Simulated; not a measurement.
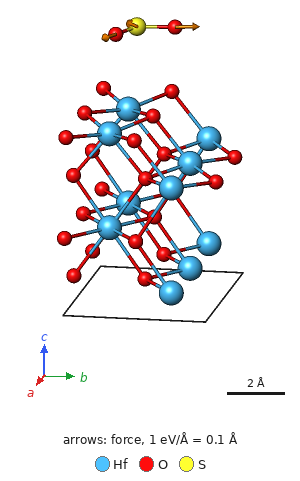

Starting geometry of a slab of composition Hf8SO18 (cut from the Fm-3m phase) with the computed forces as orange arrows. Style: ball-and-stick. Shown: the cell of the calculation, outlined in the plane, without the vacuum (origin shifted), slightly off an axis.

Case: 1 SO2 a cell, flat, over a hollow O-O-Hf site. The slab is the (1 1 0) face of HfO2 with SO2 on it. 12 atoms are held fixed.

Theory: DFT PBE, scalar-relativistic, plane waves, PAW. Set-up: plane-wave cutoff 420 eV; k-point mesh 2 × 3 × 1; occupations gaussian; smearing width 0.05 eV; no spin polarisation; dipole correction; atoms relaxed in a fixed cell; force threshold 0.04 eV/Å; at most 100 steps.

What follows when this structure is relaxed?

Answer. It isn't relaxed: the largest force vector, on an O atom, is 8.96 eV/Å. The final displacements have little in common with the starting forces (cosine between the two patterns 0.01). An O atom moves most: 2.04 Å at 42° to the normal (+c side). By element the largest moves are O 2.04 Å, S 0.96 Å, Hf 0.33 Å. The lattice vectors keep their values. Near-neighbour distances that change, for instance: Hf–O 2.119 → 4.137 Å, O–S 3.202 → 1.641 Å, Hf–O 3.522 → 1.979 Å, Hf–O 2.192 → 3.666 Å. New near contacts form, among them: Hf–O (3.52 → 1.98 Å), O–S (3.20 → 1.64 Å). Near contacts open, among them: Hf–O (2.12 → 4.14 Å), Hf–O (2.19 → 3.67 Å). Among the angles between lasting bonds that change: O–Hf–O 166.9° → 118.1°, O–Hf–O 116.2° → 159.0°, O–Hf–O 74.6° → 104.5°. The energy falls by 2.856 eV per cell of the calculation in 34 accepted moves (35 points after the start). Largest force component left free by the constraints: 8.7 eV/Å at the start, 0.033 eV/Å at the end. 1 step only repeated the SCF at the same geometry. Cost: 20 min on 4 threads of Arm Neoverse V2, on a shared host, peak memory 2.7 GiB.

Limits of the set-up: the periodic images lie only 5.1 Å apart, so the values are limited by the cell's size.
